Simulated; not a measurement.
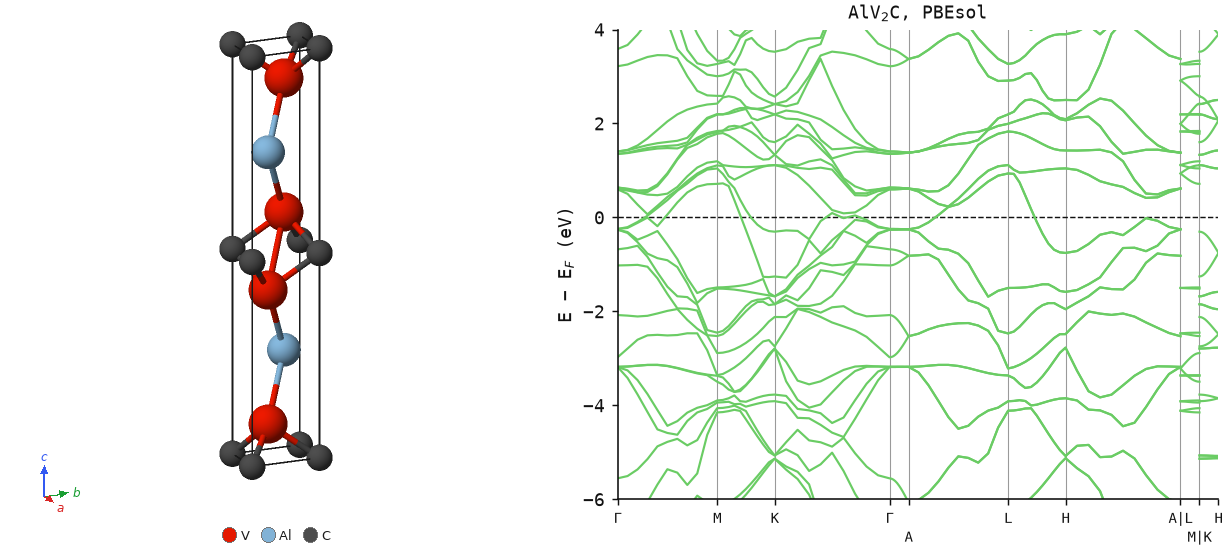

Band structure, beside the structure. Energies are counted from the Fermi level.

System: AlV₂C, space group P6_3/mmc, 8 atoms in the cell.

```cif
data_structure
_symmetry_space_group_name_H-M 'P 1'
_symmetry_Int_Tables_number 1
_cell_length_a 2.8876
_cell_length_b 2.8876
_cell_length_c 13.1048
_cell_angle_alpha 90.000
_cell_angle_beta 90.000
_cell_angle_gamma 120.000
_cell_volume 94.63
loop_
_atom_site_label
_atom_site_type_symbol
_atom_site_fract_x
_atom_site_fract_y
_atom_site_fract_z
_atom_site_occupancy
V1 V 0.33333 0.66667 0.91362 1
V2 V 0.66667 0.33333 0.08638 1
V3 V 0.66667 0.33333 0.41362 1
V4 V 0.33333 0.66667 0.58638 1
Al1 Al 0.66667 0.33333 0.75000 1
Al2 Al 0.33333 0.66667 0.25000 1
C1 C 0.00000 0.00000 0.50000 1
C2 C 0.00000 0.00000 0.00000 1
```

Computed with an electronic-structure code: PBEsol, built-in PAW, collinear spin, ferromagnetic start that ends with little or no moment, no spin-orbit coupling, 11×11×2 k mesh, 420 eV cutoff, Fermi-Dirac smearing of 0.05 eV.

> Does this material conduct, going by its bands?

A metal: bands cross the Fermi level along this path.

> Which levels at Γ lie nearest to the Fermi level?

At Γ the nearest levels lie 0.25 eV below and 0.60 eV above the Fermi level.

The PAW data sets were made with another functional. The cell is at −4 GPa in this functional. The cell comes from a database of computed structures, and whether it is the stable form of this composition wasn't checked. Bands are joined in order of energy, so crossings between the computed points show as kinks or gaps.

Run time: the PBEsol band structure behind this (8 atoms in its input) took 5.6 s on 4 threads of AMD EPYC 9R45 (Zen 5), with a peak memory of 0.76 GiB. Command: `dft run input.yaml --threads 4 --pin off --max-ram 11264MiB --backend cpu --events-out ev --progress --plain --runs-dir out`. The host was shared with other jobs. The program was a development build.
